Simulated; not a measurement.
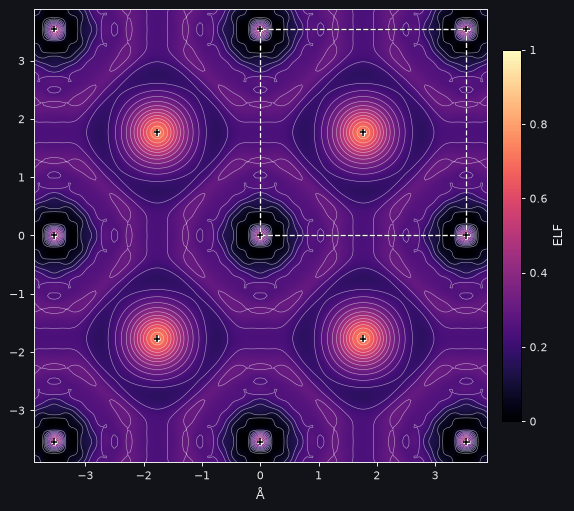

The electron localisation function on a plane through atoms (crosses mark nuclei in the plane).

Theory: DFT, PBE, PAW with the program's default frozen-core files, scalar-relativistic.

Candidates:
A. EuSi, a = 3.95 Å, b = 4.60 Å, c = 11.09 Å, α = 90.00°, β = 90.00°, γ = 90.00°. Space group Cmcm; a structure from a database of computed crystals, not necessarily the ambient phase; no Hubbard U on the f states and no spin–orbit coupling; spin-polarised.
B. GaNi3, a = 3.54 Å, b = 3.54 Å, c = 3.54 Å, α = 90.00°, β = 90.00°, γ = 90.00°. Space group Pm-3m; a structure from a database of computed crystals, not necessarily the ambient phase; computed pressure about 8 GPa in this cell; spin-polarised.
C. CoSi, a = 2.78 Å, b = 2.78 Å, c = 2.78 Å, α = 90.00°, β = 90.00°, γ = 90.00°. Space group Pm-3m; a structure from a database of computed crystals, not necessarily the ambient phase; spin-polarised.

### Which candidate gave the map?

Candidate B: GaNi3 on the (010) plane of the conventional cell, which holds Ga and Ni. Ga–Ni (2.50 Å): the ELF is about 0.30 at the midpoint: no localised pair shows between them.

Run times: 3 timed runs behind this (inputs of 2 to 4 atoms) needed 9.7 to 49 s of wall time each, on 2 threads of Arm Neoverse V1 or Arm Neoverse V2. Launch command of the longest: `dft run input.yaml --threads 2 --pin off --max-ram 5120MiB --backend cpu --events-out ev --progress --plain --runs-dir out`. The hosts were shared, so the times are rough. The program was a development build.
